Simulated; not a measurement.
# SiNi (Pnma): band structure with BLYP

Aim: the band structure of SiNi with BLYP.

Program: an electronic-structure code. These are calculated values, not measurements. Logs are shortened: lines on timing, memory, paths and dates and some standing lists are left out, and cuts for length are marked.

## (1) The crystal as given

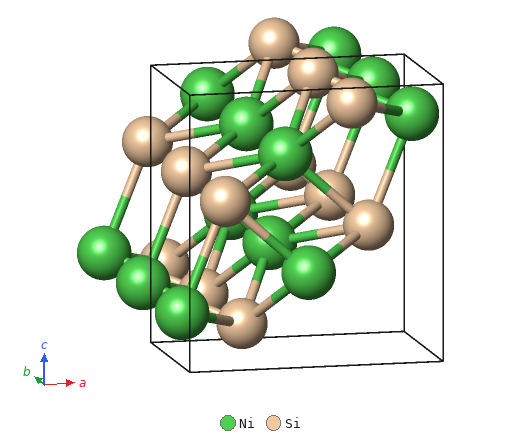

The structure, seen slightly off an axis (nickel green, silicon light orange).

## (2) Band structure, BLYP, collinear spin, ferromagnetic start

input.yaml

```yaml
crystal:
  lattice:
    - [5.1731, 0.0, 0.0]
    - [0.0, 3.3381, 0.0]
    - [0.0, 0.0, 5.6049]
  atoms:
    - { symbol: Ni, position: [0.99221, 0.75, 0.81248], spin: 1.0 }
    - { symbol: Ni, position: [0.50779, 0.25, 0.31248], spin: 1.0 }
    - { symbol: Ni, position: [0.49221, 0.75, 0.68752], spin: 1.0 }
    - { symbol: Ni, position: [0.00779, 0.25, 0.18752], spin: 1.0 }
    - { symbol: Si, position: [0.67872, 0.25, 0.9175] }
    - { symbol: Si, position: [0.82128, 0.75, 0.4175] }
    - { symbol: Si, position: [0.17872, 0.25, 0.5825] }
    - { symbol: Si, position: [0.32128, 0.75, 0.0825] }
hamiltonian:
  xc: blyp
  pseudopotentials: { kind: paw }
magnetization:
  spin_polarized: true
kpoints:
  mp_grid: { grid: [5, 8, 5] }
  band_path:
    path:
      - [[0.0, 0.0, 0.0], [0.0, -0.5, 0.0], [-0.5, -0.5, 0.0], [-0.5, 0.0, 0.0], [0.0, 0.0, 0.0], [0.0, 0.0, -0.5], [0.0, -0.5, -0.5], [-0.5, -0.5, -0.5], [-0.5, 0.0, -0.5], [0.0, 0.0, -0.5]]
      - [[-0.5, 0.0, 0.0], [-0.5, 0.0, -0.5]]
      - [[0.0, -0.5, -0.5], [0.0, -0.5, 0.0]]
      - [[-0.5, -0.5, 0.0], [-0.5, -0.5, -0.5]]
    npoints: 10
scf:
  occupations: { method: fermi_dirac, width: 0.05 }
  n_extra_bands: 20
output:
  forces: true
  stress: true
  eigenvalues: true
  fatbands: true
```

Potentials or basis: built-in PAW.

Run with:

```sh
> dft run input.yaml --threads 4 --pin off --max-ram 11264MiB --backend cpu --events-out ev --progress --plain --runs-dir out
```

Output:

```text
Warning: RAYON_NUM_THREADS=4 ignored (pool sized by the plan → 4); use --threads N
scf.n_extra_bands = 20 over 44 filled bands (N_el = 88.0): the run solves 64 bands
Engine: dft, aarch64-unknown-linux-gnu
Pseudopotentials: kind: paw
Pseudopotential: Ni, paw, valence charge 18, recommended cutoff 420 eV (normal), Ni.paw
Pseudopotential: Si, paw, valence charge 4, recommended cutoff 420 eV (normal), Si.paw
Functional definition: BLYP
  parameter beta = 0.0042
  parameter a = 0.04918
  parameter b = 0.132
  parameter c = 0.2533
  parameter d = 0.349
  exchange = b88_x(beta = beta)
  correlation = lyp_c(a = a, b = b, c = c, d = d)
Crystal: 8 atoms, lattice volume = 96.787 Å³
Basis set: ecut = 420 eV, 1905 PW (Γ), exchange–correlation on 72×48×80 points (8 copies of the dense FFT grid, shifted against one another)
Bands: 64, of which v1, the nominal top of the filled ones, is band 44 counted from 1 (43 counted from 0)
Symmetry: 8 space group operations
Space group: Pnma (ITA 62), of the structure as read, at distance tolerance 4.6e-5 Å
Magnetic group: BNS 62.441 (UNI 539), of the structure as read, at distance tolerance 4.6e-5 Å
k-points: 45 of 200
Non-local potential: Ni, projectors of the file, l = 0: 3, l = 1: 2, l = 2: 3, l = 3: 1
Non-local potential: Si, projectors of the file, l = 0: 2, l = 1: 2, l = 2: 2
PAW form: soft (Blöchl's): semilocal exchange-correlation on the pseudo side does not see the compensation charge
PAW frozen core: Ni, regenerated for the run's functional, and the local potential with it (the file was generated under x = pbe(κ = 0.804, μ = 0.2195149727645171), c = pbe(β = 0.06672455060314922))
PAW frozen core: Si, regenerated for the run's functional, and the local potential with it (the file was generated under x = pbe(κ = 0.804, μ = 0.2195149727645171), c = pbe(β = 0.06672455060314922))
PAW one-centre angular grid: Ni, 590 points (default); XC on 64 Gauss nodes
PAW one-centre angular grid: Si, 110 points (default); XC on 64 Gauss nodes
Initial density: superposition of atomic densities (chi_scale 0.1, normalization cell)
Starting moments: Σ|m| = 4 μB on 4 of 8 sites
Initial wavefunctions: pseudopotential atomic-orbital guess
Functional: x = b88, c = lyp
iter 1 solved again at ethr=2.86e-3 eV; its pass at ethr=3.10e-3 eV (dr2=2.52e0 eV) is discarded
SCF iter   1: F=—  HF=-25947.660886 eV  |F-HF|=—  |Δ(HF+E_count)|=         —  Δρ=1.13e-1 (↑1.13e-1 ↓6.24e-2)  dr2=2.56e0  dr2_m=6.36e0  M=0.274 μB ∫|m|=0.529 μB  β_m=0.30  ethr=2.86e-3  ⟨swp⟩=2.5  Hψ=29421  notcnv=0
Mixer restart at iter 1: flushing history
preconditioner: auto → Kerker (q_TF=auto, 2.685 Å⁻¹)  [metal: Δε(μ)=0.021 eV  Ē_g=9.913 eV  σ=0.050 eV  W_gap=0.10  n_scr=38 (ndim 8)  ℏωp=28.2 eV  f_vac=0.000  D(μ)=2.83/eV (n_scr^D=20)]
spin=Collinear: Kerker preconditioning applied to the charge; magnetization (m = ρ↑ − ρ↓) channel mixes plain (no charge-response kernel on spin).
SCF iter   2: F=—  HF=-25947.372031 eV  |F-HF|=—  |Δ(HF+E_count)|=   2.89e-1  Δρ=8.37e-2 (↑4.70e-2 ↓8.37e-2)  dr2=2.06e0  dr2_m=3.57e0  M=0.166 μB ∫|m|=0.360 μB  β_m=0.50  ethr=2.86e-3  ⟨swp⟩=2.4  Hψ=9396  notcnv=0
SCF iter   3: F=—  HF=-25951.193495 eV  |F-HF|=—  |Δ(HF+E_count)|=    3.82e0  Δρ=4.80e-2 (↑2.78e-2 ↓4.80e-2)  dr2=1.18e0  dr2_m=1.17e0  M=0.080 μB ∫|m|=0.212 μB  β_m=0.75  ethr=2.34e-3  ⟨swp⟩=2.2  Hψ=9007  notcnv=0  defer=1053
SCF iter   4: F=—  HF=-25953.561776 eV  |F-HF|=—  |Δ(HF+E_count)|=    2.37e0  Δρ=2.36e-2 (↑2.28e-2 ↓2.36e-2)  dr2=1.85e0  dr2_m=2.31e-4  M=-0.001 μB ∫|m|=0.020 μB  β_m=0.74  ethr=1.34e-3  ⟨swp⟩=2.4  Hψ=8191  notcnv=0  defer=1053
SCF iter   5: F=—  HF=-25953.241571 eV  |F-HF|=—  |Δ(HF+E_count)|=   3.20e-1  Δρ=6.79e-3 (↑6.79e-3 ↓5.33e-3)  dr2=6.75e-2  dr2_m=6.00e-4  M=0.002 μB ∫|m|=0.007 μB  β_m=0.87  ethr=1.34e-3  ⟨swp⟩=2.1  Hψ=8546  notcnv=0  defer=1062
SCF iter   6: F=—  HF=-25953.253311 eV  |F-HF|=—  |Δ(HF+E_count)|=   1.17e-2  Δρ=2.35e-3 (↑7.95e-4 ↓2.35e-3)  dr2=5.32e-3  dr2_m=8.21e-4  M=-0.003 μB ∫|m|=0.007 μB  β_m=0.93  ethr=7.67e-5  ⟨swp⟩=2.2  Hψ=8161  notcnv=0  defer=1062
SCF iter   7: F=—  HF=-25953.255264 eV  |F-HF|=—  |Δ(HF+E_count)|=   1.95e-3  Δρ=4.83e-4 (↑4.83e-4 ↓4.05e-4)  dr2=6.11e-4  dr2_m=2.35e-6  M=-0.000 μB ∫|m|=0.001 μB  β_m=0.97  ethr=6.04e-6  ⟨swp⟩=2.0  Hψ=8403  notcnv=0  defer=1062
SCF iter   8: F=—  HF=-25953.255280 eV  |F-HF|=—  |Δ(HF+E_count)|=   1.64e-5  Δρ=9.76e-5 (↑9.62e-5 ↓9.76e-5)  dr2=3.28e-5  dr2_m=2.88e-8  M=-0.000 μB ∫|m|=0.000 μB  β_m=0.98  ethr=6.94e-7  ⟨swp⟩=2.2  Hψ=8288  notcnv=0  defer=1062
SCF iter   9: F=—  HF=-25953.255283 eV  |F-HF|=—  |Δ(HF+E_count)|=   2.17e-6  Δρ=2.40e-5 (↑2.23e-5 ↓2.40e-5)  dr2=1.79e-6  dr2_m=8.82e-9  M=-0.000 μB ∫|m|=0.000 μB  β_m=0.97  ethr=3.72e-8  ⟨swp⟩=2.2  Hψ=7312  notcnv=0  defer=1062
SCF iter  10: F=—  HF=-25953.255283 eV  |F-HF|=—  |Δ(HF+E_count)|=   2.12e-7  Δρ=1.02e-5 (↑1.02e-5 ↓9.95e-6)  dr2=3.13e-7  dr2_m=1.05e-10  M=-0.000 μB ∫|m|=0.000 μB  β_m=0.98  ethr=2.03e-9  ⟨swp⟩=2.0  Hψ=8940  notcnv=0  defer=1062
SCF iter  11: F=—  HF=-25953.255283 eV  |F-HF|=—  |Δ(HF+E_count)|=  4.37e-10  Δρ=3.81e-6 (↑3.81e-6 ↓3.68e-6)  dr2=3.85e-8  dr2_m=1.49e-11  M=-0.000 μB ∫|m|=0.000 μB  β_m=0.89  ethr=3.56e-10  ⟨swp⟩=1.2  Hψ=5819  notcnv=0  defer=1062
SCF iter  12: F=-25953.255283 eV  HF=-25953.255283 eV  |F-HF|=7.28e-10  |Δ(HF+E_count)|=   5.09e-9  Δρ=5.47e-7 (↑5.13e-7 ↓5.47e-7)  dr2=9.32e-10  dr2_m=3.87e-13  M=-0.000 μB ∫|m|=0.000 μB  ethr=4.37e-11  ⟨swp⟩=8.5  Hψ=28167  notcnv=0
SCF 1 converged in 12 iterations: F = -25953.255283 eV  dr2 = 9.32e-10
WARN: the starting moments were not kept: the SCF closed with an absolute magnetisation of 7.5e-7 μB, where they sum to 4 μB in size (4 sites). That is at most 0.1 of that sum. Measured as dr2_m measures the in/out step, that magnetisation stands 1.6e-13 eV from none, at or under the dr2_threshold of 1.0e-7 eV: it is no larger than a step whose dr2_m would equal this threshold. The system may hold no moment; this SCF shows only that its start led to no more than that. To try another start: raise the starting moments (crystal.atoms[].spin, magnetization.per_species, magnetization.initial_magnetization, or on a non-collinear deck that types none of these the spinor_matrix: blocks that start its atoms; where the total moment is fixed, keep their sum and leave initial_magnetization as it is; typed ones take the place of any that the run laid by itself, positive ones on a crystal's lanthanoids without a Hubbard term where scf.initial_density.shell_occupations: [] is typed) or, if the notice of its spin-set hold's release reads "site moments contracting" or "site moments show no strong build", lengthen the hold (scf.mixing.spin_hold: { on: { confirm: 4 } }). Each may lead to a state that holds a moment. A second SCF, from the converged charge density, with the starting moments and any scf.initial_density.shell_occupations laid on it anew, would have followed, and was not run: the deck does not ask for one (magnetization.retry_lost_moments is false, the default). To let it run, set magnetization.retry_lost_moments: true and run the deck again, where that key's refused combinations let it; where memory then withholds it, that run's warning says so.
NSCF: frozen V_eff on 124 k-points
SCF converged after 12 iterations
Magnetization: -0.0000 μB (44.0000 up, 44.0000 down)
Absolute magnetization: 0.0000 μB (∫|ρ↑−ρ↓|, with the PAW one-centre terms)
Spin contamination: 0.0000 ħ² per cell (⟨S²⟩ above its minimum at these occupations)
Per-site moments (μB) at R_I (Å): [(-9.604067338576723e-8, 0.9395906128967046), (-9.604067330715635e-8, 0.9395906128967049), (-9.604067353673528e-8, 0.9395906128967049), (-9.604067336693184e-8, 0.9395906128967049), (-1.08104266309228e-8, 0.9395906128967049), (-1.081042657374702e-8, 0.9395906128967049), (-1.0810426591159187e-8, 0.9395906128967049), (-1.0810426623113945e-8, 0.9395906128967046)]
Free energy (F): -25953.255283 eV
Harris-Foulkes:  -25953.255283 eV  (|F-HF|=7.28e-10)
Internal energy: -25953.236640 eV  (E = F + TS)
E sigma→0 (E₀):  -25953.245962 eV
Entropy (-TS):   -0.018643 eV (-2.330 meV/atom)
Fermi energy:    15.223946 eV
--- Per-component energies (eV) ---
  E_band       = -1257.758926
  E_kinetic    = 1316.517504
  E_local      = -17851.530333  (includes V_loc(G=0)·N_el)
  E_nonlocal   = 2624.773055
  E_hartree    = 7691.389201
  E_xc         = -558.100457
  E_vxc        = -621.529237  (∫ρ·V_xc dr)
  E_paw        = -8633.245210  (= ΣΔE_a)
  E_vpaw       = -2108.775444  (= ΣTr[D̂ρ^β])
  E_aug_tail   = 0.002000  (compensation charges beyond the density's cutoff)
  E_ewald      = -10543.115540
  E_core_change = 0.073140  (= ΣΔE_core)
  E_smearing   = -0.018643  (= −TS)
  E_closure    = 0.000000  (closes the sum)
  Σ components = -25953.255283   (vs F -25953.255283, Δ=0.00e0)
--- Forces (eV/Å), atoms counted from 1 ---
  atom   1  Ni     0.04284534    -0.00000000    -0.15665061
  atom   2  Ni    -0.04284534    -0.00000000    -0.15665061
  atom   3  Ni     0.04284534     0.00000000     0.15665061
  atom   4  Ni    -0.04284534     0.00000000     0.15665061
  atom   5  Si     0.05535399    -0.00000000     0.00225009
  atom   6  Si    -0.05535399     0.00000000     0.00225009
  atom   7  Si     0.05535399    -0.00000000    -0.00225009
  atom   8  Si    -0.05535399     0.00000000    -0.00225009
  max |Σ_I F_I| component: 2.78e-17 eV/Å
--- Stress (GPa, compression-positive) ---
        8.237204       0.000000      -0.000000
        0.000000      11.243682      -0.000000
       -0.000000      -0.000000      10.088167
  P = ⅓ Tr σ = 9.8564 GPa (98.564 kbar)
--- Band table (eV; the first three rows and the last of 90) ---
  k-point 0 ↑: bands = ["-88.5387", "-88.5348", "-88.5346", "-88.5307", "-49.0974", "-49.0930", "-49.0769", "-49.0649", "-49.0545", "-49.0502", "-49.0122", "-49.0088", "-49.0087", "-49.0041", "-48.9921", "-48.9873", "2.2403", "5.5117", "6.8493", "7.3813", "8.7143", "9.1598", "10.8214", "11.2006", "11.2845", "11.3231", "11.3740", "11.3826", "11.5567", "11.8676", "12.0817", "12.2088", "12.3291", "12.4926", "12.7737", "12.8515", "12.9290", "13.0288", "13.1044", "13.2084", "13.3231", "13.9926", "14.1980", "14.2255", "15.7387", "16.3871", "18.5654", "19.1716", "19.4630", "19.9170", "20.0592", "21.2741", "21.7066", "21.8989", "22.0522", "22.2017", "23.7530", "24.4202", "25.0739", "25.0992", "25.4253", "25.8389", "26.0815", "26.2687"]
  k-point 1 ↑: bands = ["-88.5385", "-88.5359", "-88.5334", "-88.5309", "-49.0970", "-49.0935", "-49.0758", "-49.0664", "-49.0537", "-49.0505", "-49.0119", "-49.0091", "-49.0085", "-49.0047", "-48.9915", "-48.9876", "2.4207", "4.8224", "7.2782", "7.4595", "8.5674", "9.7505", "10.2914", "11.0821", "11.2016", "11.2620", "11.3233", "11.5749", "11.6555", "11.9402", "12.0948", "12.1327", "12.4138", "12.6142", "12.7577", "12.7605", "12.7624", "12.9814", "13.0244", "13.1889", "13.5709", "13.8186", "14.1795", "14.7402", "16.0093", "16.8808", "17.9099", "18.9206", "19.5598", "19.6264", "19.7343", "21.2621", "21.8462", "22.0222", "22.1409", "22.2405", "24.0704", "24.1528", "24.3000", "24.3917", "24.5030", "25.6338", "26.4541", "26.6176"]
  k-point 2 ↑: bands = ["-88.5380", "-88.5371", "-88.5323", "-88.5314", "-49.0959", "-49.0946", "-49.0731", "-49.0696", "-49.0524", "-49.0513", "-49.0110", "-49.0099", "-49.0074", "-49.0060", "-48.9901", "-48.9887", "2.9512", "3.7913", "7.6566", "7.7391", "8.5447", "9.2517", "10.5865", "10.9085", "11.3606", "11.3905", "11.4042", "11.5771", "11.8690", "12.0377", "12.0805", "12.0882", "12.3831", "12.3897", "12.5412", "12.5756", "12.8845", "13.0362", "13.1268", "13.1957", "13.5522", "13.7345", "14.4797", "15.5205", "15.7025", "16.8108", "17.9286", "18.6292", "19.3191", "19.7802", "20.4400", "21.1048", "21.1875", "21.2050", "22.2176", "22.7316", "22.7420", "23.4828", "23.7160", "24.0609", "25.2620", "25.8230", "26.2065", "27.3655"]
  k-point 44 ↓: bands = ["-88.5352", "-88.5352", "-88.5339", "-88.5339", "-49.0847", "-49.0847", "-49.0828", "-49.0828", "-49.0394", "-49.0394", "-49.0259", "-49.0259", "-48.9998", "-48.9998", "-48.9982", "-48.9982", "6.3925", "6.3925", "6.6689", "6.6689", "8.7237", "8.7237", "9.2128", "9.2128", "11.4617", "11.4617", "11.5391", "11.5391", "11.7515", "11.7515", "11.9759", "11.9759", "12.4832", "12.4832", "12.6172", "12.6172", "12.9917", "12.9917", "13.0802", "13.0802", "13.2728", "13.2728", "13.3125", "13.3125", "16.8853", "16.8853", "17.7624", "17.7624", "18.4124", "18.4124", "19.1390", "19.1390", "20.6908", "20.6908", "21.2284", "21.2284", "22.3723", "22.3723", "23.1255", "23.1255", "25.8059", "25.8059", "27.8687", "27.8687"]
```

Run time: 58 s. Hardware: 4 threads of Arm Neoverse N1, shared host; peak memory 0.9 GiB.

Results:

```yaml
Free_energy: -25953.2553 eV
Pressure: 9.9 GPa
Largest_force: 0.162 eV/Å
Band_gap_on_the_k_mesh: none (metal or under the smearing width)
Net_moment: 0.00 μB per cell
Absolute_moment: 0.00 μB per cell
```

Forces on the atoms (eV/Å):
```
Ni   0.043  0.000 -0.157
Ni  -0.043  0.000 -0.157
Ni   0.043  0.000  0.157
Ni  -0.043  0.000  0.157
Si   0.055  0.000  0.002
Si  -0.055  0.000  0.002
Si   0.055  0.000 -0.002
Si  -0.055  0.000 -0.002
```

Levels at the corners of the path, in eV from the Fermi level:
Spin up:
```csv
point,band 41,band 42,band 43,band 44,band 45,band 46,band 47,band 48
Γ,-1.90,-1.23,-1.03,-1.00,0.51,1.16,3.34,3.95
X,-1.92,-1.92,-1.43,-1.43,-0.65,-0.65,1.96,1.96
S,-1.74,-1.74,-1.74,-1.74,0.45,0.45,0.45,0.45
Y,-1.92,-1.92,0.87,0.87,1.16,1.16,3.68,3.68
Γ,-1.90,-1.23,-1.03,-1.00,0.51,1.16,3.34,3.95
Z,-1.55,-1.55,-0.32,-0.32,1.02,1.02,3.21,3.21
U,-2.01,-2.01,-1.75,-1.75,0.08,0.08,1.24,1.24
R,-1.94,-1.94,-1.94,-1.94,2.51,2.51,2.51,2.51
T,-1.11,-1.11,0.65,0.65,2.36,2.36,2.79,2.79
Z,-1.55,-1.55,-0.32,-0.32,1.02,1.02,3.21,3.21
Y,-1.92,-1.92,0.87,0.87,1.16,1.16,3.68,3.68
T,-1.11,-1.11,0.65,0.65,2.36,2.36,2.79,2.79
U,-2.01,-2.01,-1.75,-1.75,0.08,0.08,1.24,1.24
X,-1.92,-1.92,-1.43,-1.43,-0.65,-0.65,1.96,1.96
S,-1.74,-1.74,-1.74,-1.74,0.45,0.45,0.45,0.45
R,-1.94,-1.94,-1.94,-1.94,2.51,2.51,2.51,2.51
```
Spin down:
| point | band 42 | band 43 | band 44 | band 45 | band 46 | band 47 |
| --- | --- | --- | --- | --- | --- | --- |
| Γ | -1.23 | -1.03 | -1.00 | 0.51 | 1.16 | 3.34 |
| X | -1.92 | -1.43 | -1.43 | -0.65 | -0.65 | 1.96 |
| S | -1.74 | -1.74 | -1.74 | 0.45 | 0.45 | 0.45 |
| Y | -1.92 | 0.87 | 0.87 | 1.16 | 1.16 | 3.68 |
| Γ | -1.23 | -1.03 | -1.00 | 0.51 | 1.16 | 3.34 |
| Z | -1.55 | -0.32 | -0.32 | 1.02 | 1.02 | 3.21 |
| U | -2.01 | -1.75 | -1.75 | 0.08 | 0.08 | 1.24 |
| R | -1.94 | -1.94 | -1.94 | 2.51 | 2.51 | 2.51 |
| T | -1.11 | 0.65 | 0.65 | 2.36 | 2.36 | 2.79 |
| Z | -1.55 | -0.32 | -0.32 | 1.02 | 1.02 | 3.21 |
| Y | -1.92 | 0.87 | 0.87 | 1.16 | 1.16 | 3.68 |
| T | -1.11 | 0.65 | 0.65 | 2.36 | 2.36 | 2.79 |
| U | -2.01 | -1.75 | -1.75 | 0.08 | 0.08 | 1.24 |
| X | -1.92 | -1.43 | -1.43 | -0.65 | -0.65 | 1.96 |
| S | -1.74 | -1.74 | -1.74 | 0.45 | 0.45 | 0.45 |
| R | -1.94 | -1.94 | -1.94 | 2.51 | 2.51 | 2.51 |

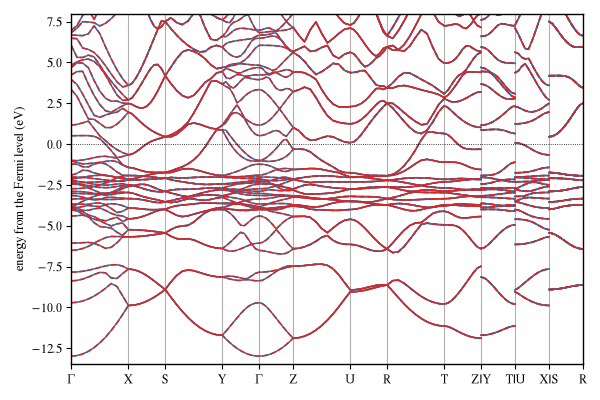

Bands along the path; spin up solid blue, spin down dashed red. Deeper bands lie below the picture.

Caveat: the starting moments weren't kept.
